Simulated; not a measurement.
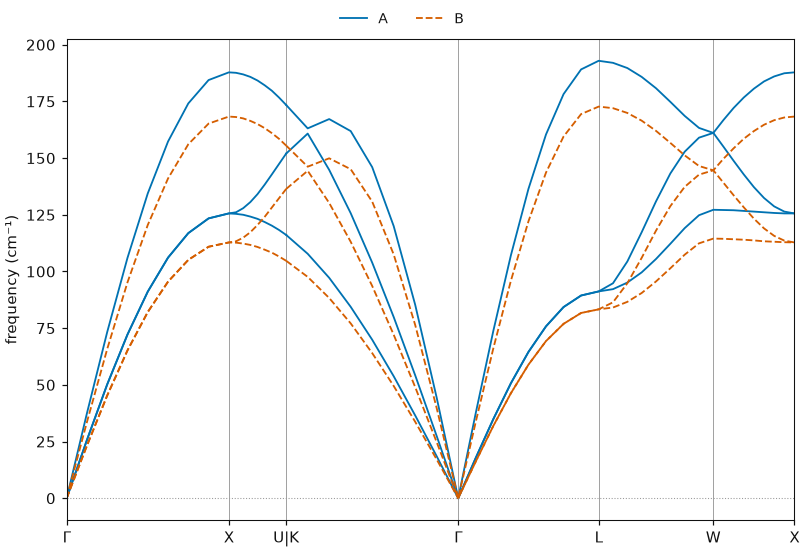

The figure compares two calculations of the phonon dispersion along Γ–X–U|K–Γ–L–W–X. The first is for Pt, space group Fm-3m (No. 225).

Structure:
```cif
data_structure
_symmetry_space_group_name_H-M 'P 1'
_symmetry_Int_Tables_number 1
_cell_length_a 2.7914
_cell_length_b 2.7914
_cell_length_c 2.7914
_cell_angle_alpha 60.000
_cell_angle_beta 60.000
_cell_angle_gamma 60.000
_cell_volume 15.38
loop_
_atom_site_label
_atom_site_type_symbol
_atom_site_fract_x
_atom_site_fract_y
_atom_site_fract_z
_atom_site_occupancy
Pt1 Pt 0.00000 0.00000 0.00000 1
```

Method: harmonic phonon frequencies at points of high symmetry, interpolated from the force constants of a q mesh with the long-range term in polar insulators, imaginary frequencies are negative; plane waves with PAW datasets, Γ-centred k mesh. Level: PBE, no spin polarisation.

- wave cutoff: 420 eV
- k mesh: 20×20×20
- occupations: Fermi–Dirac
- smearing width: 0.15 eV
- volume relative to the relaxed cell: 0.98
- phonon method: linear response
- q mesh: 2×2×2

In the second, the cell is expanded by 4.1 % in volume, to 16.01 Å³/atom.

Which of A and B is the second calculation, and what did the change do?

B. The highest frequency on the path falls from 192.9 to 172.7 cm⁻¹ (−10 %) and the lowest frequency at U falls from 116.1 to 104.7 cm⁻¹ (−10 %). The shift of the highest frequency on the path amounts to a Grüneisen parameter of 2.77.

For both, limits of the calculation: metal sensitive to the k mesh.

Time and hardware: of two timed runs behind this (PBE phonon), the shorter took 65 s of wall time and the longer 66 s, on one thread of Intel Xeon Platinum 8488C (Sapphire Rapids). Launch command: `dft run input.yaml --threads 1 --pin off --max-ram 3072MiB --backend cpu --events-out ev --progress --plain --runs-dir out`. The hosts were shared with other jobs. The program was a development build.
